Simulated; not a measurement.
# FeAgO₂: single-point calculation

- system: FeAgO₂ (4 atoms in the cell)
- method: DFT PBEsol, scalar-relativistic, plane waves, PAW, spin-polarised

The structure derives from an entry of the Crystallography Open Database. It belongs to a series of runs on one base structure; here: volume fm: 1.18 V/V0. Figures and captions count atoms from 1; the log counts them from 0 in places.

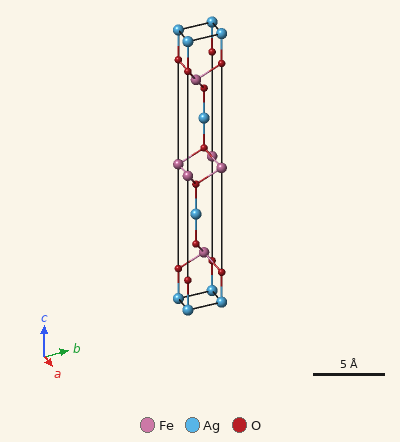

The structure as given in the input (ball-and-stick view of the cell 3 times as large as that of the calculation, set on its symmetry axes, seen slightly off an axis). Near neighbours in the crystal (not all of them lie inside the picture): Fe has 6 O at 2.15 Å; Ag has 2 O at 2.18 Å; O has 1 Ag at 2.18 Å and 3 Fe at 2.15 Å.

### Input file
```yaml
crystal:
  lattice:
    - [1.6057421214, 0.9270756461, 6.548156309]
    - [-1.6057421214, 0.9270756461, 6.548156309]
    - [0.0, -1.8541512921, 6.548156309]
  atoms:
    - { symbol: Fe, position: [0.5, 0.5, 0.5], spin: 4.0 }
    - { symbol: Ag, position: [0.0, 0.0, 0.0] }
    - { symbol: O, position: [0.1112, 0.1112, 0.1112] }
    - { symbol: O, position: [0.8888, 0.8888, 0.8888] }
basis:
  ecutwfc: 420
kpoints:
  mp_grid: { grid: [18, 18, 18] }
hamiltonian:
  xc: pbesol
scf:
  occupations: { method: gaussian, width: 0.1 }
  lower_state_search: "off"
output:
  forces: true
  stress: true
  eigenvalues: true
  populations: true
magnetization:
  spin_polarized: true
```

Run on 1 thread of Arm Neoverse V2, 24 GiB of memory available, shared host.

Command:
```bash
dft run input.yaml --threads 1 --pin off --max-ram 2560MiB --backend cpu --events-out ev --progress --plain --runs-dir out
```

### The program's output
```
basis.fft_grid_basis auto: the FFT boxes are laid along the combinations [[1, 0, -1], [0, 1, -1], [0, 0, 1]] of the cell's own vectors, 3.211, 3.211 and 6.806 Å long. The dense box has 24×24×48 points. Along the cell's own vectors, as sized, it would have 48×48×48, 4.00 times as many. Of the 12 symmetry operations that the crystal satisfies within crystal.symmetry.tolerance (time reversal apart; of a slab, those that keep its plane) the dense box along the cell's own vectors carries 12, and the one as laid loses 8 of those. basis.fft_grid_basis: typed keeps the cell's own vectors: state it where this run's energies or levels are differenced outside the engine with another run's, or held beside a run that keeps those vectors.
Engine: dft, aarch64-unknown-linux-gnu
Pseudopotentials: kind: paw
Pseudopotential: Fe, paw, valence charge 16, recommended cutoff 420 eV (normal), Fe.paw
Pseudopotential: Ag, paw, valence charge 19, recommended cutoff 420 eV (normal), Ag.paw
Pseudopotential: O, paw, valence charge 6, recommended cutoff 420 eV (normal), O.paw
Functional definition: PBEsol
  exchange = pbesol_x
  correlation = pbesol_c
Crystal: 4 atoms, lattice volume = 58.487 Å³
Basis set: ecut = 420 eV, 1173 PW (Γ), FFT grids on a1−a3, a2−a3, a3, exchange–correlation on 48×48×96 points (8 copies of the dense FFT grid, shifted against one another)
Bands: 31, of which v1, the nominal top of the filled ones, is band 24 counted from 1 (23 counted from 0)
Symmetry: 12 space group operations
Space group: R-3m (ITA 166), of the structure as read, at distance tolerance 3.9e-5 Å
Magnetic group: BNS 166.97 (UNI 1327), of the structure as read, at distance tolerance 3.9e-5 Å
k-points: 580 of 5832
Non-local potential: Fe, projectors of the file, l = 0: 3, l = 1: 2, l = 2: 3, l = 3: 1
Non-local potential: Ag, projectors of the file, l = 0: 3, l = 1: 2, l = 2: 2, l = 3: 1
Non-local potential: O, projectors of the file, l = 0: 2, l = 1: 2, l = 2: 1
PAW form: soft (Blöchl's): semilocal exchange-correlation on the pseudo side does not see the compensation charge
PAW frozen core: Fe, regenerated for the run's functional, and the local potential with it (the file was generated under x = pbe(κ = 0.804, μ = 0.2195149727645171), c = pbe(β = 0.06672455060314922))
PAW frozen core: Ag, regenerated for the run's functional, and the local potential with it (the file was generated under x = pbe(κ = 0.804, μ = 0.2195149727645171), c = pbe(β = 0.06672455060314922))
PAW frozen core: O, regenerated for the run's functional, and the local potential with it (the file was generated under x = pbe(κ = 0.804, μ = 0.2195149727645171), c = pbe(β = 0.06672455060314922))
PAW one-centre angular grid: Fe, 590 points (default); XC on 64 Gauss nodes
PAW one-centre angular grid: Ag, 590 points (default); XC on 64 Gauss nodes
PAW one-centre angular grid: O, 110 points (default); XC on 64 Gauss nodes
Initial density: superposition of atomic densities (chi_scale 0.1, normalization cell, long waves kept (reshape's long-wave potential 0.67 eV rms))
Starting moments: Σ|m| = 4 μB on 1 of 4 sites
Initial wavefunctions: pseudopotential atomic-orbital guess
Functional: x = pbesol(κ = 0.804, μ = 0.12345679012345678), c = pbesol(β = 0.046)
SCF iter   1: F=—  HF=-13091.654327 eV  |F-HF|=—  |Δ(HF+E_count)|=         —  Δρ=1.43e-1 (↑6.76e-2 ↓1.43e-1)  dr2=2.08e1  dr2_m=1.81e0  M=2.602 μB ∫|m|=2.631 μB  β_m=0.30  ethr=3.10e-3  ⟨swp⟩=5.4  Hψ=125757  notcnv=0
preconditioner: auto → Kerker (q_TF=auto, 2.631 Å⁻¹)  [metal: Δε(μ)=0.002 eV  Ē_g=10.452 eV  σ=0.100 eV  W_gap=0.01  n_scr=22 (ndim 8)  ℏωp=27.0 eV  f_vac=0.014  D(μ)=4.95/eV (n_scr^D=44)]
spin=Collinear: Kerker preconditioning applied to the charge; magnetization (m = ρ↑ − ρ↓) channel mixes plain (no charge-response kernel on spin).
SCF iter   2: F=—  HF=-13091.059223 eV  |F-HF|=—  |Δ(HF+E_count)|=   5.95e-1  Δρ=8.81e-2 (↑3.63e-2 ↓8.81e-2)  dr2=8.82e0  dr2_m=7.22e-1  M=4.791 μB ∫|m|=4.791 μB  β_m=0.30  ethr=3.10e-3  ⟨swp⟩=3.0  Hψ=83064  notcnv=0  defer=2107
SCF iter   3: F=—  HF=-13090.302251 eV  |F-HF|=—  |Δ(HF+E_count)|=   7.57e-1  Δρ=5.42e-2 (↑2.55e-2 ↓5.42e-2)  dr2=2.89e0  dr2_m=5.40e-1  M=4.935 μB ∫|m|=4.935 μB  β_m=0.30  ethr=3.10e-3  ⟨swp⟩=2.2  Hψ=57609  notcnv=0  defer=2406
SCF iter   4: F=—  HF=-13090.230972 eV  |F-HF|=—  |Δ(HF+E_count)|=   7.13e-2  Δρ=4.02e-2 (↑1.70e-2 ↓4.02e-2)  dr2=1.63e0  dr2_m=1.12e-1  M=4.244 μB ∫|m|=4.245 μB  β_m=0.30  ethr=3.10e-3  ⟨swp⟩=2.5  Hψ=62334  notcnv=0  defer=2531
SCF iter   5: F=—  HF=-13090.099499 eV  |F-HF|=—  |Δ(HF+E_count)|=   1.31e-1  Δρ=2.70e-2 (↑2.34e-2 ↓2.70e-2)  dr2=5.53e-1  dr2_m=2.59e-1  M=4.981 μB ∫|m|=4.981 μB  β_m=0.30  ethr=3.10e-3  ⟨swp⟩=2.2  Hψ=50891  notcnv=0  defer=2189
SCF iter   6: F=—  HF=-13090.074117 eV  |F-HF|=—  |Δ(HF+E_count)|=   2.54e-2  Δρ=2.15e-2 (↑1.54e-2 ↓2.15e-2)  dr2=3.36e-1  dr2_m=1.23e-1  M=4.988 μB ∫|m|=4.988 μB  β_m=0.30  ethr=1.18e-3  ⟨swp⟩=2.2  Hψ=49180  notcnv=0  defer=2186
Mixer restart at iter 6: flushing history
spin-set hold released at iteration 6 (the charge has settled, or the pull on large starting moments outlasts its swing): the magnetisation degrees of freedom join the quasi-Newton model from the next iteration; the mixer history was flushed
SCF iter   7: F=—  HF=-13090.044651 eV  |F-HF|=—  |Δ(HF+E_count)|=   2.95e-2  Δρ=1.04e-2 (↑9.45e-3 ↓1.04e-2)  dr2=3.87e-2  dr2_m=4.56e-2  M=4.920 μB ∫|m|=4.920 μB  β_m=0.32  ethr=7.15e-4  ⟨swp⟩=2.1  Hψ=48037  notcnv=0  defer=2186
SCF iter   8: F=—  HF=-13090.055764 eV  |F-HF|=—  |Δ(HF+E_count)|=   1.11e-2  Δρ=8.21e-3 (↑8.21e-3 ↓7.67e-3)  dr2=2.32e-2  dr2_m=3.15e-2  M=4.959 μB ∫|m|=4.959 μB  β_m=0.23  ethr=8.24e-5  ⟨swp⟩=1.5  Hψ=41722  notcnv=0  defer=2186
SCF iter   9: F=—  HF=-13090.065572 eV  |F-HF|=—  |Δ(HF+E_count)|=   9.81e-3  Δρ=4.91e-3 (↑4.91e-3 ↓4.89e-3)  dr2=1.40e-2  dr2_m=1.17e-2  M=4.975 μB ∫|m|=4.976 μB  β_m=0.52  ethr=4.94e-5  ⟨swp⟩=1.6  Hψ=41161  notcnv=0  defer=2186
SCF iter  10: F=—  HF=-13090.069956 eV  |F-HF|=—  |Δ(HF+E_count)|=   4.38e-3  Δρ=1.26e-3 (↑1.07e-3 ↓1.26e-3)  dr2=2.65e-3  dr2_m=5.75e-4  M=4.992 μB ∫|m|=4.996 μB  β_m=0.76  ethr=2.97e-5  ⟨swp⟩=2.1  Hψ=54700  notcnv=0  defer=2186
SCF iter  11: F=—  HF=-13090.069624 eV  |F-HF|=—  |Δ(HF+E_count)|=   3.32e-4  Δρ=7.91e-4 (↑5.92e-4 ↓7.91e-4)  dr2=1.01e-3  dr2_m=2.11e-4  M=4.990 μB ∫|m|=4.994 μB  β_m=0.70  ethr=5.63e-6  ⟨swp⟩=2.0  Hψ=46629  notcnv=0  defer=2186
SCF iter  12: F=—  HF=-13090.069530 eV  |F-HF|=—  |Δ(HF+E_count)|=   9.43e-5  Δρ=7.21e-4 (↑1.27e-4 ↓7.21e-4)  dr2=4.59e-4  dr2_m=7.95e-5  M=4.992 μB ∫|m|=4.996 μB  β_m=0.85  ethr=2.15e-6  ⟨swp⟩=2.1  Hψ=47000  notcnv=0  defer=2186
SCF iter  13: F=—  HF=-13090.069481 eV  |F-HF|=—  |Δ(HF+E_count)|=   4.88e-5  Δρ=1.04e-4 (↑7.56e-5 ↓1.04e-4)  dr2=1.70e-5  dr2_m=2.36e-6  M=4.991 μB ∫|m|=4.995 μB  β_m=0.80  ethr=9.76e-7  ⟨swp⟩=1.6  Hψ=39356  notcnv=0  defer=2188
SCF iter  14: F=—  HF=-13090.069353 eV  |F-HF|=—  |Δ(HF+E_count)|=   1.28e-4  Δρ=7.08e-5 (↑2.55e-5 ↓7.08e-5)  dr2=3.44e-6  dr2_m=4.19e-7  M=4.991 μB ∫|m|=4.995 μB  β_m=0.90  ethr=3.62e-8  ⟨swp⟩=2.0  Hψ=50765  notcnv=0  defer=2187
SCF iter  15: F=—  HF=-13090.069353 eV  |F-HF|=—  |Δ(HF+E_count)|=   2.86e-7  Δρ=1.68e-5 (↑1.61e-5 ↓1.68e-5)  dr2=1.54e-7  dr2_m=1.07e-7  M=4.991 μB ∫|m|=4.995 μB  β_m=0.92  ethr=7.33e-9  ⟨swp⟩=2.5  Hψ=58717  notcnv=0  defer=2187
iter 16 met the thresholds in force, and the SCF goes on: an eigenvalue changes by 0.90 meV, over its tolerance of 0.50 meV (output.eigenvalues, Limitations)
SCF iter  16: F=-13090.069353 eV  HF=-13090.069353 eV  |F-HF|=1.68e-8  |Δ(HF+E_count)|=   1.45e-8  Δρ=3.97e-6 (↑2.00e-6 ↓3.97e-6)  dr2=2.23e-8  dr2_m=1.63e-9  M=4.991 μB ∫|m|=4.995 μB  β_m=0.93  ethr=2.13e-10  ⟨swp⟩=9.1  Hψ=134911  notcnv=0
SCF iter  17: F=-13090.069353 eV  HF=-13090.069353 eV  |F-HF|=2.67e-10  |Δ(HF+E_count)|=  1.87e-10  Δρ=9.29e-7 (↑5.62e-7 ↓9.29e-7)  dr2=1.63e-9  dr2_m=4.68e-11  M=4.991 μB ∫|m|=4.995 μB  ethr=4.74e-11  ⟨swp⟩=1.6  Hψ=93928  notcnv=0
SCF 1 converged in 17 iterations: F = -13090.069353 eV  dr2 = 1.63e-9
  greatest PAW one-centre occupation: 1.003 electrons in one spin orbital (limit 2), on the Fe atom at site 0 (counted from 0), in its partial waves of l = 1
```

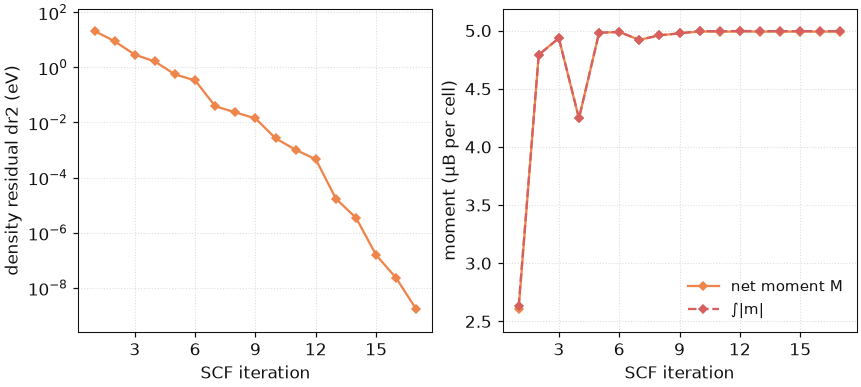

Convergence of the self-consistent field: density residual dr2 and magnetic moment against the SCF iteration. The residual falls at every step. The net moment goes from 2.6 to 5.0 μB per cell.

```
SCF converged after 17 iterations
an eigenvalue changed by more than its tolerance at an iteration that met the thresholds in force, so the SCF went on 1 time: the last check found none over its tolerance
Magnetization: 4.9907 μB (25.9954 up, 21.0046 down)
Absolute magnetization: 4.9954 μB (∫|ρ↑−ρ↓|, with the PAW one-centre terms)
Spin contamination: 0.0064 ħ² per cell (⟨S²⟩ above its minimum at these occupations)
Per-site moments (μB) at R_I (Å): [(3.864195682913192, 0.887127640509589), (0.0474410336254101, 0.9010917896814885), (0.3563355864504053, 0.887127640509589), (0.35633558645040536, 0.8871276405095898)]
Free energy (F): -13090.069353 eV
Harris-Foulkes:  -13090.069353 eV  (|F-HF|=2.67e-10)
Internal energy: -13090.068021 eV  (E = F + TS)
E sigma→0 (E₀):  -13090.068687 eV
Entropy (-TS):   -0.001332 eV (-0.333 meV/atom)
Fermi energy:    8.870796 eV
--- Per-component energies (eV) ---
  E_band       = -751.409600
  E_kinetic    = 1199.360923
  E_local      = -6252.246164  (includes V_loc(G=0)·N_el)
  E_nonlocal   = 409.189159
  E_hartree    = 2616.319842
  E_xc         = -436.947850
  E_vxc        = -560.016158  (∫ρ·V_xc dr)
  E_paw        = -5475.249673  (= ΣΔE_a)
  E_vpaw       = -780.342447  (= ΣTr[D̂ρ^β])
  E_aug_tail   = 0.005837  (compensation charges beyond the density's cutoff)
  E_ewald      = -5151.072612
  E_core_change = 0.572517  (= ΣΔE_core)
  E_smearing   = -0.001332  (= −TS)
  E_closure    = -0.000000  (closes the sum)
  Σ components = -13090.069353   (vs F -13090.069353, Δ=0.00e0)
--- Forces (eV/Å), atoms counted from 1 ---
  atom   1  Fe    -0.00000000     0.00000000     0.00000000
  atom   2  Ag    -0.00000000     0.00000000     0.00000000
  atom   3  O      0.00000000     0.00000000     0.42769475
  atom   4  O      0.00000000    -0.00000000    -0.42769475
  max |Σ_I F_I| component: 3.47e-18 eV/Å
--- Stress (GPa, compression-positive) ---
      -16.701776       0.000000      -0.000000
        0.000000     -16.701776      -0.000000
       -0.000000      -0.000000     -22.104433
  P = ⅓ Tr σ = -18.5027 GPa (-185.027 kbar)
--- Band table (eV; the first three rows and the last of 1160) ---
  k-point 0 ↑: bands = ["-81.9390", "-81.6969", "-47.8559", "-47.7664", "-47.7664", "-45.4809", "-45.4219", "-45.4219", "-9.4402", "-8.4318", "2.2312", "3.3717", "3.3717", "4.5048", "4.8043", "4.8043", "5.5157", "5.5157", "5.5317", "5.9984", "5.9984", "6.1271", "6.9523", "6.9523", "8.8322", "8.8322", "9.4616", "14.0673", "14.6610", "19.1392", "23.0145"]
  k-point 1 ↑: bands = ["-81.9389", "-81.6969", "-47.8559", "-47.7670", "-47.7666", "-45.4808", "-45.4229", "-45.4221", "-9.4207", "-8.4308", "2.2609", "3.3532", "3.3883", "4.5336", "4.7802", "4.7886", "5.4981", "5.5411", "5.5454", "5.9656", "5.9818", "6.1749", "6.8447", "6.9654", "8.7551", "8.8128", "9.5605", "14.1665", "14.7332", "19.2198", "22.7018"]
  k-point 2 ↑: bands = ["-81.9388", "-81.6967", "-47.8557", "-47.7687", "-47.7670", "-45.4805", "-45.4258", "-45.4229", "-9.3637", "-8.4283", "2.3474", "3.3061", "3.4364", "4.5846", "4.7214", "4.7467", "5.4425", "5.6090", "5.6149", "5.8823", "5.9364", "6.2728", "6.6131", "6.9964", "8.5410", "8.7605", "9.8033", "14.4282", "14.9563", "19.4524", "21.9796"]
  k-point 579 ↓: bands = ["-81.9004", "-76.9809", "-45.4263", "-45.3904", "-45.3904", "-43.2194", "-43.1596", "-43.1596", "-8.7623", "-7.9313", "4.1011", "4.4513", "4.9476", "5.5235", "5.5235", "5.5539", "5.5539", "5.8271", "5.8271", "7.9962", "7.9962", "9.0064", "9.0064", "9.5658", "11.1595", "11.1595", "11.4354", "12.7212", "16.6409", "18.7651", "24.0177"]
--- Löwdin populations: 4 sites ---
  site symbol       q [e]    m [muB]
     0     Fe     14.5078     3.9803
     1     Ag     18.4596     0.0738
     2      O      6.9035     0.4565
     3      O      6.9035     0.4565
  spilling = 0.004799 (of n_electrons = 47.000000)
```

### File populations.tsv
```
# site	symbol	l	j	q_up	q_dn
# orbitals = lowdin
# n_electrons = 47.000000
# spilling = 0.004799
0	Fe	0_3S	-	0.997017	0.997292
0	Fe	0_4S	-	0.269157	0.244483
0	Fe	1_3P	-	2.999164	2.998889
0	Fe	2_3D	-	4.978752	1.023094
1	Ag	0_4S	-	0.998086	0.998049
1	Ag	0_5S	-	0.370210	0.331652
1	Ag	1_4P	-	2.999002	2.998596
1	Ag	2_4D	-	4.899410	4.864608
2	O	0_2S	-	0.947624	0.922126
2	O	1_2P	-	2.732382	2.301367
3	O	0_2S	-	0.947624	0.922126
3	O	1_2P	-	2.732382	2.301367
```

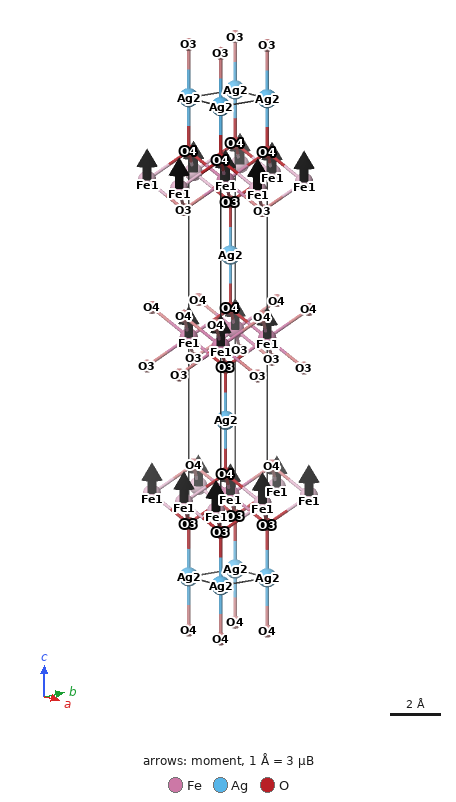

Magnetic moments of the sites as black arrows (ball-and-stick view of the cell 3 times as large as that of the calculation, set on its symmetry axes, seen slightly off an axis; neighbours outside the cell are drawn fainter; atoms are numbered from 1 in the order of the input); small moments hardly show. The run is collinear, so the axis drawn is arbitrary. Site moments: Fe1 (3.86 μB); O3, O4 (0.36 μB). They are counted near the atoms and needn't add up to the moment of the cell.

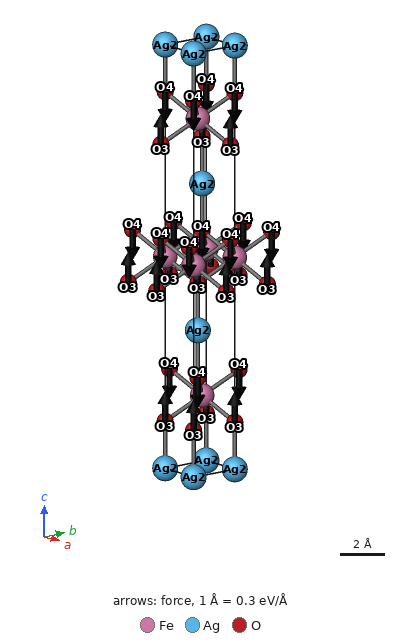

Forces on the atoms as black arrows (ball-and-stick view of the cell 3 times as large as that of the calculation, set on its symmetry axes, seen slightly off an axis; bonded neighbours outside the cell are drawn too; atoms are numbered from 1 in the order of the input). The largest act on O3, O4 (0.43 eV/Å). The geometry is not a stationary point of this energy.

### Summary

- outcome: converged
- space group (tolerance 0.01 Å): R-3m (166)
- electrons treated: 47
- free energy: −13090.0694 eV
- Fermi energy: 8.871 eV
- gap on the k-point mesh: 0.09 eV
- net moment of the cell: 4.99 μB
- integrated absolute moment: 5.00 μB
- pressure: −18.50 GPa
- largest force (length of the vector): 0.428 eV/Å
- wall time: 2.7 min
- peak memory: 1.4 GiB

### Notes

Semilocal DFT without U tends to delocalise the d electrons of such compounds and to underestimate the gap. The cell is under a tension of 18.5 GPa at this level, so it is not at its equilibrium volume.
